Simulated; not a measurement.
## Hf3Te2: a changed input and its effect

System: Hf3Te2 (I4/mmm, 5 atoms in the cell).
Method of the first run: DFT, PBE, plane waves, PAW, no spin polarisation.

The structure derives from a Materials Project entry. Text and figures count atoms from 1; the logs count them from 0 in places.

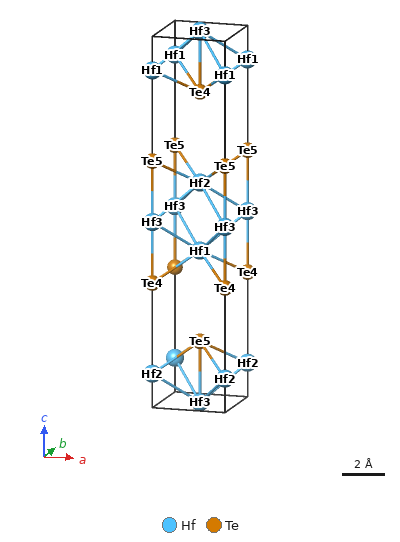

The structure as given in the input (ball-and-stick view of the cell 2 times as large as that of the calculation, set on its symmetry axes, seen slightly off an axis; atoms are numbered from 1 in the order of the input). An atom can appear more than once, as a periodic image.

## Input, the first run
```yaml
crystal:
  lattice:
    - [-1.851265924226, 1.851265924226, 9.263242329147]
    - [1.851265924226, -1.851265924226, 9.263242329147]
    - [1.851265924226, 1.851265924226, -9.263242329147]
  atoms:
    - { symbol: Hf, position: [0.9083210027853, 0.9083210027853, 5.57976955232e-36] }
    - { symbol: Hf, position: [0.09167899721467, 0.09167899721467, 6.366264253025e-37] }
    - { symbol: Hf, position: [0.5, 0.5, -2.201810431558e-36] }
    - { symbol: Te, position: [0.3358298397511, 0.3358298397511, 4.973709489295e-36] }
    - { symbol: Te, position: [0.6641701602489, 0.6641701602489, 6.144232722515e-36] }
basis:
  ecutwfc: 420
  ecutrho_ratio: 4
kpoints:
  mp_grid: { grid: [10, 10, 10] }
hamiltonian:
  xc: pbe
scf:
  occupations: { method: gaussian, width: 0.05 }
  n_extra_bands: 32
output:
  forces: true
  stress: true
```

Command:
```bash
dft run input.yaml --threads 4 --pin off --max-ram 8192MiB --backend cpu --events-out ev --progress --plain --runs-dir out
```

Hardware: 4 threads of Arm Neoverse V2, 24 GiB of memory available, shared host.

## Output, shortened to warnings, some set-up lines, iterations and results (the first run)
```
Basis set: ecut = 420 eV, 2499 PW (Γ), FFT grids on a1+a3, a2+a3, a3, exchange–correlation on 50×50×144 points (8 copies of the dense FFT grid, shifted against one another)
Symmetry: 16 space group operations
k-points: 102 of 1000
Initial density: superposition of atomic densities (neutral atoms: chi_scale 0, normalization atom), corrected by the library's trained network
[...]
SCF iter   1: F=—  HF=-61127.018885 eV  |F-HF|=—  |Δ(HF+E_count)|=         —  Δρ=4.60e-3  dr2=1.45e-1  ethr=1.77e-3  ⟨swp⟩=5.7  Hψ=34853  notcnv=0  defer=779
SCF iter   2: F=—  HF=-61127.101734 eV  |F-HF|=—  |Δ(HF+E_count)|=   8.28e-2  Δρ=7.19e-3  dr2=8.48e-1  ethr=1.32e-4  ⟨swp⟩=2.1  Hψ=11150  notcnv=0  defer=2541
SCF iter   3: F=—  HF=-61127.005666 eV  |F-HF|=—  |Δ(HF+E_count)|=   9.61e-2  Δρ=1.46e-3  dr2=1.05e-2  ethr=1.32e-4  ⟨swp⟩=2.4  Hψ=12434  notcnv=0  defer=2541
SCF iter   4: F=—  HF=-61127.004160 eV  |F-HF|=—  |Δ(HF+E_count)|=   1.51e-3  Δρ=4.60e-4  dr2=4.05e-4  ethr=9.53e-6  ⟨swp⟩=2.0  Hψ=12374  notcnv=0  defer=2505
SCF iter   5: F=—  HF=-61127.003988 eV  |F-HF|=—  |Δ(HF+E_count)|=   1.72e-4  Δρ=1.19e-4  dr2=1.74e-5  ethr=3.68e-7  ⟨swp⟩=2.0  Hψ=11920  notcnv=0  defer=2505
SCF iter   6: F=—  HF=-61127.003955 eV  |F-HF|=—  |Δ(HF+E_count)|=   3.26e-5  Δρ=3.65e-5  dr2=1.57e-6  ethr=1.58e-8  ⟨swp⟩=2.0  Hψ=11991  notcnv=0  defer=2505
SCF iter   7: F=—  HF=-61127.003955 eV  |F-HF|=—  |Δ(HF+E_count)|=   9.00e-8  Δρ=1.31e-5  dr2=1.29e-7  ethr=1.43e-9  ⟨swp⟩=2.0  Hψ=11638  notcnv=0  defer=2505
SCF iter   8: F=-61127.003955 eV  HF=-61127.003955 eV  |F-HF|=2.43e-9  |Δ(HF+E_count)|=   5.82e-8  Δρ=3.84e-6  dr2=9.81e-9  ethr=9.09e-11  ⟨swp⟩=4.0  Hψ=24536  notcnv=0
SCF 1 converged in 8 iterations: F = -61127.003955 eV  dr2 = 9.81e-9
SCF converged after 8 iterations
Free energy (F): -61127.003955 eV
Harris-Foulkes:  -61127.003955 eV  (|F-HF|=2.43e-9)
Internal energy: -61127.002750 eV  (E = F + TS)
E sigma→0 (E₀):  -61127.003352 eV
Entropy (-TS):   -0.001206 eV (-0.241 meV/atom)
Fermi energy:    15.492783 eV
--- Per-component energies (eV) ---
  E_band       = -560.610180
  E_kinetic    = 1632.361083
  E_local      = -23696.807108  (includes V_loc(G=0)·N_el)
  E_nonlocal   = -4353.846850
  E_hartree    = 11676.825340
  E_xc         = -1149.087000
  E_vxc        = -1007.650122  (∫ρ·V_xc dr)
  E_paw        = -30106.370972  (= ΣΔE_a)
  E_vpaw       = 3511.684368  (= ΣTr[D̂ρ^β])
  E_aug_tail   = -0.000362  (compensation charges beyond the density's cutoff)
  E_ewald      = -15130.076881
  E_smearing   = -0.001206  (= −TS)
  E_closure    = -0.000000  (closes the sum)
  Σ components = -61127.003955   (vs F -61127.003955, Δ=0.00e0)
--- Forces (eV/Å), atoms counted from 1 ---
  atom   1  Hf     0.00000000    -0.00000000     0.00063647
  atom   2  Hf     0.00000000     0.00000000    -0.00063647
  atom   3  Hf    -0.00000000     0.00000000     0.00000000
  atom   4  Te     0.00000000    -0.00000000     0.00085892
  atom   5  Te    -0.00000000    -0.00000000    -0.00085892
  max |Σ_I F_I| component: 8.67e-19 eV/Å
--- Stress (GPa, compression-positive) ---
        0.650135      -0.000000       0.000000
       -0.000000       0.650135       0.000000
        0.000000       0.000000       0.647128
  P = ⅓ Tr σ = 0.6491 GPa (6.491 kbar)
```

For the second run the input was changed thus:
```diff
+  hubbard: { sites: [{ species: Hf, l: d, u_eff: 5.0 }], double_counting: amf }
-  n_extra_bands: 32
+  algorithm: density_mixing
```

What does this change do to the results?

The total energies belong to different models, so their difference says nothing on which is more stable or more accurate. The pressure goes from 0.65 to 1.34 GPa. The largest force goes from 0.001 to 0.059 eV/Å. The SCF takes 14 iterations against 8. On the same kind of shared host the second run took about 2.1 times as long. The two runs start from different initial densities, which also moves the count.

## Output, shortened to warnings, some set-up lines, iterations and results (the second run)
```
Basis set: ecut = 420 eV, 2499 PW (Γ), FFT grids on a1+a3, a2+a3, a3, exchange–correlation on 50×50×144 points (8 copies of the dense FFT grid, shifted against one another)
Symmetry: 16 space group operations
k-points: 102 of 1000
Initial density: superposition of atomic densities (chi_scale 0.1, normalization cell, long waves of neutral atoms under a Hubbard term (reshape's long-wave potential 1.13 eV rms, cloud 3.13 Å wide))
[...]
SCF iter   1: F=—  HF=-61145.724416 eV  |F-HF|=—  |Δ(HF+E_count)|=         —  Δρ=1.11e-1  dr2=1.88e2  ethr=3.10e-3  ⟨swp⟩=6.0  Hψ=20506  notcnv=0  defer=7
SCF iter   2: F=—  HF=-61183.300125 eV  |F-HF|=—  |Δ(HF+E_count)|=    3.76e1  Δρ=1.69e-1  dr2=5.75e2  ethr=3.10e-3  ⟨swp⟩=10.8  Hψ=34953  notcnv=0  defer=272  recentre
SCF iter   3: F=—  HF=-61127.689836 eV  |F-HF|=—  |Δ(HF+E_count)|=    5.56e1  Δρ=2.72e-2  dr2=2.88e0  ethr=3.10e-3  ⟨swp⟩=11.5  Hψ=36808  notcnv=0  defer=259
SCF iter   4: F=—  HF=-61127.272743 eV  |F-HF|=—  |Δ(HF+E_count)|=   4.17e-1  Δρ=1.64e-2  dr2=6.56e-1  ethr=2.62e-3  ⟨swp⟩=4.9  Hψ=11317  notcnv=0  defer=230
SCF iter   5: F=—  HF=-61127.295967 eV  |F-HF|=—  |Δ(HF+E_count)|=   2.32e-2  Δρ=9.36e-3  dr2=1.79e-1  ethr=5.96e-4  ⟨swp⟩=5.4  Hψ=15225  notcnv=0  defer=242
[... 5 lines ...]
SCF iter  11: F=—  HF=-61127.208506 eV  |F-HF|=—  |Δ(HF+E_count)|=   1.57e-6  Δρ=3.26e-5  dr2=1.42e-6  ethr=1.37e-8  ⟨swp⟩=2.2  Hψ=12034  notcnv=0  defer=232
SCF iter  12: F=—  HF=-61127.208508 eV  |F-HF|=—  |Δ(HF+E_count)|=   1.11e-6  Δρ=1.21e-5  dr2=3.62e-7  ethr=1.29e-9  ⟨swp⟩=2.7  Hψ=11634  notcnv=0  defer=232
SCF iter  13: F=—  HF=-61127.208508 eV  |F-HF|=—  |Δ(HF+E_count)|=   9.50e-8  Δρ=8.28e-6  dr2=6.17e-7  ethr=9.09e-11  ⟨swp⟩=14.7  Hψ=37037  notcnv=0
SCF iter  14: F=-61127.208508 eV  HF=-61127.208508 eV  |F-HF|=1.41e-8  |Δ(HF+E_count)|=   2.63e-8  Δρ=3.02e-6  dr2=6.04e-9  ethr=9.09e-11  ⟨swp⟩=3.0  Hψ=23477  notcnv=0
SCF 1 converged in 14 iterations: F = -61127.208508 eV  dr2 = 6.04e-9
SCF converged after 14 iterations
Free energy (F): -61127.208508 eV
Harris-Foulkes:  -61127.208508 eV  (|F-HF|=1.41e-8)
Internal energy: -61127.208415 eV  (E = F + TS)
E sigma→0 (E₀):  -61127.208461 eV
Entropy (-TS):   -0.000093 eV (-0.019 meV/atom)
Fermi energy:    15.340404 eV
--- Per-component energies (eV) ---
  E_band       = -557.231221
  E_kinetic    = 1633.644652
  E_local      = -23701.745934  (includes V_loc(G=0)·N_el)
  E_nonlocal   = -4353.771708
  E_hartree    = 11681.083436
  E_xc         = -1149.396769
  E_vxc        = -1008.053461  (∫ρ·V_xc dr)
  E_hubbard    = -0.418859  (on-site DFT+U / exact-exchange correction)
  E_vhub       = -0.837769  (the Hubbard potential's part of the band-sum identity)
  E_paw        = -30106.525990  (= ΣΔE_a)
  E_vpaw       = 3511.367675  (= ΣTr[D̂ρ^β])
  E_aug_tail   = -0.000362  (compensation charges beyond the density's cutoff)
  E_ewald      = -15130.076881
  E_smearing   = -0.000093  (= −TS)
  E_closure    = -0.000000  (closes the sum)
  Σ components = -61127.208508   (vs F -61127.208508, Δ=0.00e0)
DFT+U double counting: amf (around mean field; hamiltonian.hubbard.double_counting)
--- Forces (eV/Å), atoms counted from 1 ---
  atom   1  Hf     0.00000000    -0.00000000    -0.05908959
  atom   2  Hf     0.00000000     0.00000000     0.05908959
  atom   3  Hf    -0.00000000     0.00000000     0.00000000
  atom   4  Te     0.00000000     0.00000000    -0.04273716
  atom   5  Te     0.00000000     0.00000000     0.04273716
  max |Σ_I F_I| component: 6.94e-18 eV/Å
--- Stress (GPa, compression-positive) ---
        1.090834       0.000000      -0.000000
        0.000000       1.090834       0.000000
       -0.000000       0.000000       1.836599
  P = ⅓ Tr σ = 1.3394 GPa (13.394 kbar)
Occupation matrices written to [file]
```

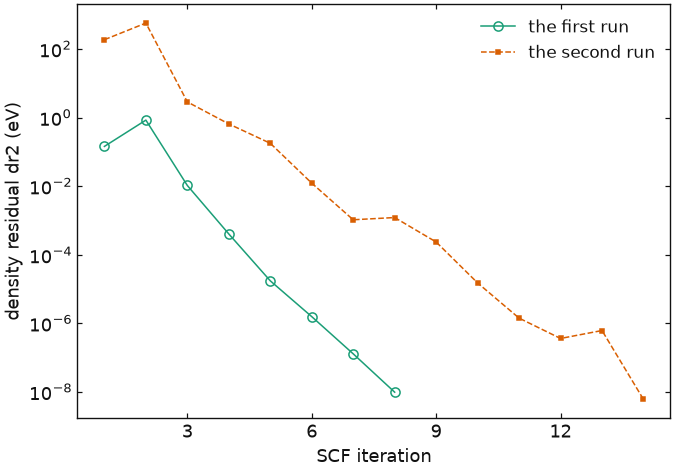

Convergence of the two runs: density residual dr2 against the SCF iteration. The first run takes 8 iterations in all, and the second run takes 14.

## The two runs side by side

| quantity | the first run | the second run |
| --- | --- | --- |
| outcome | converged | converged |
| free energy per atom (eV) | −12225.4008 | −12225.4417 |
| pressure (GPa) | 0.65 | 1.34 |
| largest force (eV/Å) | 0.001 | 0.059 |
| SCF iterations | 8 | 14 |
| irreducible k-points | 102 | 102 |
| plane waves at Γ | 2499 | 2499 |
| wall time (shared host) | 12 s | 25 s |

For both runs: Spin–orbit coupling is left out, which matters for Hf.
